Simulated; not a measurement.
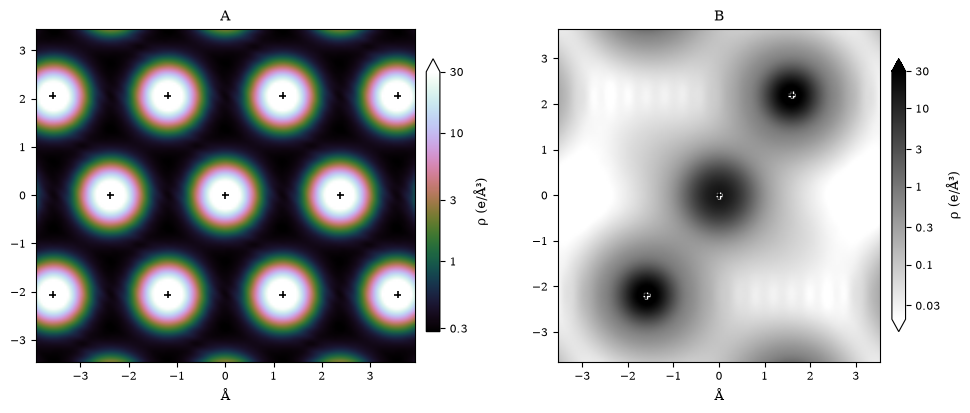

The valence charge density (pseudo) of 2 systems, each on a plane through atoms (crosses mark nuclei in the plane).

All numbers below come from DFT PBEsol, scalar-relativistic, plane waves, PAW.

System 1: Cu, the (001) plane of the conventional cell. Space group P6₃/mmc; a cell that goes back to a database of computed crystals (as listed there, or changed since), not necessarily the ambient phase; computed pressure about 5 GPa in this cell; computed without spin polarisation.

```yaml
crystal:
  lattice:
    - [2.38468, 0.00000, 0.00000]
    - [-1.19234, 2.06519, 0.00000]
    - [0.00000, 0.00000, 4.64409]
  atoms:
    - { symbol: Cu, position: [0.33333, 0.66667, 0.25000] }
    - { symbol: Cu, position: [0.66667, 0.33333, 0.75000] }
```

System 2: SnSe2, the (110) plane of the conventional cell. Space group P-3m1; changed on purpose from its base cell (strain +0.0400 x Voigt [0, 0, 1, 0, 0, 0], atoms carried along).

```
Sn Se
1.0
     3.81100    0.00000    0.00000
    -1.90550    3.30042    0.00000
     0.00000    0.00000    6.38248
Sn Se
1 2
Cartesian
  0.0000 0.0000 0.0000
  0.0000 2.2003 1.5956
  1.9055 1.1001 4.7869
```

Which map belongs to which system?

Panel A is system 1, Cu: the plane holds Cu. Cu–Cu (2.38 Å): ρ at the midpoint is about 0.32 e/Å³. Panel B is system 2, SnSe2: the plane holds Sn and Se. Sn–Se (2.72 Å): ρ is about 0.39 e/Å³ halfway.

Timing: of two timed runs behind this (PBEsol single point; inputs of 2 to 3 atoms), the shorter took 17 s of wall time and the longer 26 s, on one thread of Arm Neoverse N1 or Intel Xeon Platinum 8259CL (Skylake/Cascade Lake). Launch command: `dft run input.yaml --threads 1 --pin off --max-ram 2560MiB --backend cpu --events-out ev --progress --plain --runs-dir out`. The hosts were shared, and the program was a development build.
